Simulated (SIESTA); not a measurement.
## MgTe: 7 runs along one coordinate

System: MgTe (F-43m, 2 atoms in the cell).
Method: Kohn-Sham DFT of a periodic cell, PBEsol, PseudoDojo 0.4 standard, converted to PSML, no spin polarisation (SIESTA 5.4.2).

The 7 runs differ only in the geometry, by an even scaling of the cell at fixed fractional positions. The structure derives from a Materials Project entry.

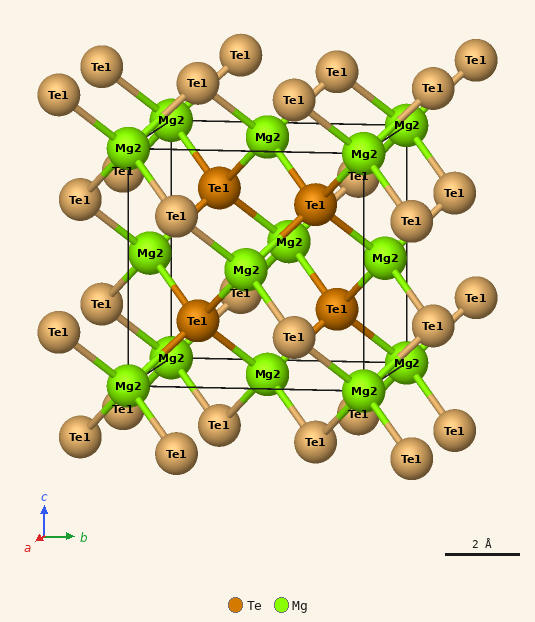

Figure 1. The structure of run 4 (ball-and-stick view of the cell 4 times as large as that of the calculation, set on its symmetry axes, seen slightly off an axis; neighbours outside the cell are drawn fainter; atoms are numbered from 1 in the order of the input).

## Input of run 4
```
SystemName                      MgTe
SystemLabel                     MgTe
NumberOfSpecies                 2
NumberOfAtoms                   2
%block ChemicalSpeciesLabel
  1  52 Te
  2  12 Mg
%endblock ChemicalSpeciesLabel

LatticeConstant                 1.0 Ang
%block LatticeVectors
     0.0000000000     3.2319988239     3.2319988239
     3.2319988239     0.0000000000     3.2319988239
     3.2319988239     3.2319988239     0.0000000000
%endblock LatticeVectors
AtomicCoordinatesFormat         Fractional
%block AtomicCoordinatesAndAtomicSpecies
     0.2500000000     0.2500000000     0.2500000000  1  Te
     0.0000000000     0.0000000000     0.0000000000  2  Mg
%endblock AtomicCoordinatesAndAtomicSpecies

%block kgrid.MonkhorstPack
    7   0   0  0.0
    0   7   0  0.0
    0   0   7  0.0
%endblock kgrid.MonkhorstPack
XC.Functional                   GGA
XC.Authors                      PBEsol
PAO.BasisSize                   DZP
PAO.EnergyShift                 0.003 Ry
Mesh.Cutoff                     800 Ry
OccupationFunction              FD
ElectronicTemperature           0.05 eV
MaxSCFIterations                120
SCF.MustConverge                false
SCF.Mixer.Method                Pulay
SCF.Mixer.Weight                0.25
SCF.Mixer.History               8
SCF.DM.Tolerance                5.0e-05
SCF.H.Tolerance                 1.0e-03 eV
WriteForces                     true
Charge.Mulliken                 end
%block PAO.Basis
  Te 4
  n=5 0 2
    5.613 0.000
  n=5 1 2
    7.253 0.000
  n=4 2 2
    3.260 0.000
  n=5 2 1
    7.253
  Mg 4
  n=2 0 2
    2.604 0.000
  n=3 0 2
    8.229 0.000
  n=2 1 2
    2.943 0.000
  n=3 1 1
    8.229
%endblock PAO.Basis
```

Command:
```bash
siesta < MgTe.fdf > MgTe.out 2>&1
```

Lattice vectors (Å) and fractional positions of run 4:
```
   0.000000    3.231999    3.231999
   3.231999    0.000000    3.231999
   3.231999    3.231999    0.000000
Te  0.250000  0.250000  0.250000
Mg  0.000000  0.000000  0.000000
```

Run 3 differs from it as follows:
```diff
-     0.0000000000     3.2319988239     3.2319988239
-     3.2319988239     0.0000000000     3.2319988239
-     3.2319988239     3.2319988239     0.0000000000
+     0.0000000000     3.2103069030     3.2103069030
+     3.2103069030     0.0000000000     3.2103069030
+     3.2103069030     3.2103069030     0.0000000000
```

## Results, with one run withheld

| run | volume per atom (Å³) | free energy per atom, from the lowest run given (meV) | pressure (GPa) | gap on the mesh (eV) |
| --- | --- | --- | --- | --- |
| 1 | 31.735 | 16.07 | 2.62 | 2.61 |
| 2 | 32.410 | 7.09 | 1.66 | 2.51 |
| 3 | 33.086 | ? | ? | ? |
| 4 | 33.761 | 0.00 | 0.07 | 2.32 |
| 5 | 34.436 | 1.17 | −0.61 | 2.23 |
| 6 | 35.111 | 5.93 | −1.23 | 2.15 |
| 7 | 35.787 | 12.24 | −1.75 | 2.07 |

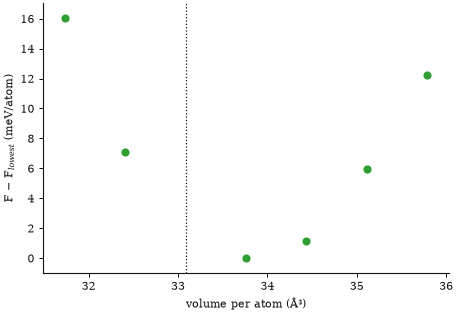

Figure 2. Free energy per atom of the runs given; the dotted line marks run 3.

Fit the runs given and predict run 3.

A cubic polynomial in V^(−2/3) (the Birch–Murnaghan form), fitted to the 6 runs given, misses them by at most 0.32 meV per atom. With x = V^(−2/3) − 0.09562 Å⁻², it reads F = 0.018785 − 122.43 x + 9.5867e+05 x² + 1.9621e+06 x³ (meV per atom). At run 3 it gives 1.76 meV per atom, and the run itself gives 1.88. The slope of the fit gives a pressure −dF/dV of 0.81 GPa there, and the run prints 0.83 GPa. The fit has its minimum at 33.786 Å³ per atom, where V d²F/dV² gives 37 GPa: the bulk modulus at this level, since symmetry fixes the shape and the positions. The gap on the mesh goes, without turning, from 2.61 eV in run 1 to 2.07 eV in run 7; run 3 has 2.41 eV. These are gaps of this functional on this mesh, which can miss the band edges; they aren't the measured gap.

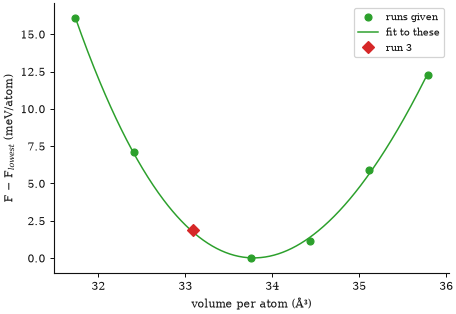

Figure 3. The fit and the withheld run.

## Some lines of the output (run 3)
```
[...]
outcell: Cell volume (Ang**3)        :     66.1713
stepf: Fermi-Dirac step function
siesta: Etot    =     -4462.752457
siesta: FreeEng =     -4462.752457
        iscf     Eharris(eV)        E_KS(eV)     FreeEng(eV)     dDmax    Ef(eV) dHmax(eV)
siesta: E_KS(eV) =            -4462.9414
siesta: E_KS - E_eggbox =     -4462.9414
siesta: Etot    =     -4462.941357
siesta: FreeEng =     -4462.941357
siesta:         Fermi =      -4.095953
siesta: Cell volume =         66.171298 Ang**3
    Orbital volume contribution        =           1.936112 eV
```

Notes: Points of doubt noted for this run: mulliken charges of long orbitals. With a small basis of atomic orbitals these values can differ much from converged plane-wave results.

Cost: 7 timed runs behind this (PBEsol single point; inputs of 2 atoms) took 14 to 18 s of wall time each (median 15 s), on one thread of AMD EPYC 9R45 (Zen 5). The hosts were shared, so the times are rough.
